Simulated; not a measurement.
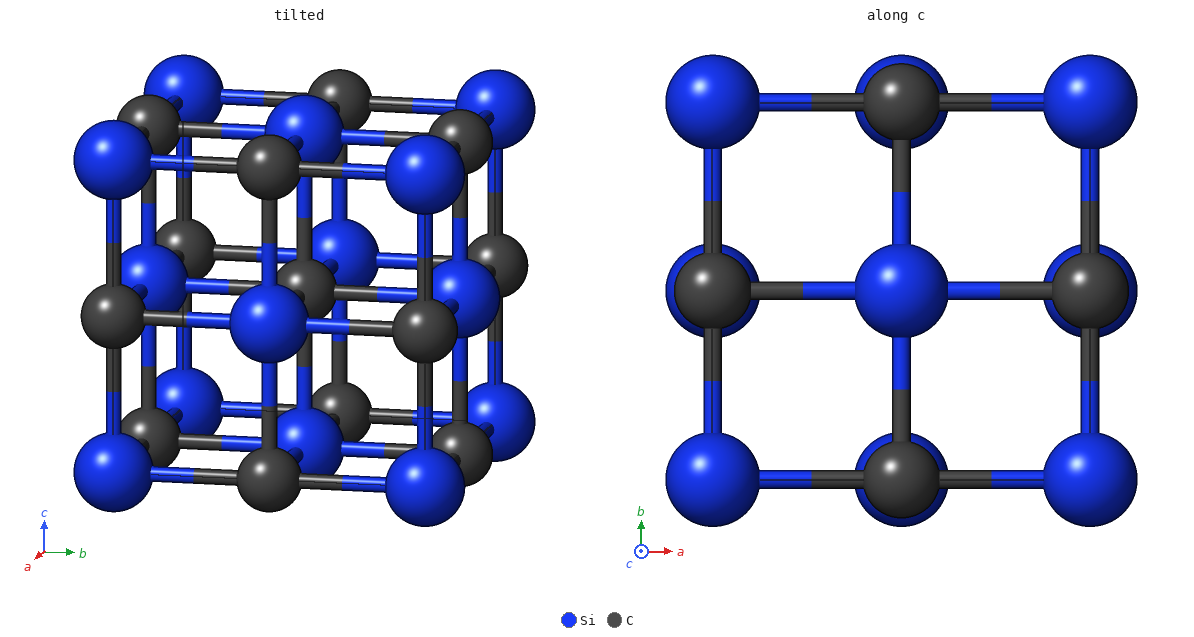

A ball-and-stick picture of a crystal structure, seen slightly off an axis and along the c axis. Lines trace the edges of the conventional unit cell.

Which compound is drawn?

Answer. SiC. The cell holds 4 Si, 4 C, counting shared atoms by their share.

Name the space group.

Answer. Fm-3m (No. 225), with Si on 4a and C on 4b.

Identify the structure type.

Answer. Rock salt (NaCl type).

The model was built from a structure listed in the Materials Project, with elements exchanged, so it need not be a known form of the compound. The structure drawn was relaxed with DFT PBEsol, scalar-relativistic, plane waves, PAW.

Time and hardware: the PBEsol cell relaxation behind this took 3.1 s on one thread of Intel Xeon 6975P-C (Granite Rapids). Shared host; development build.
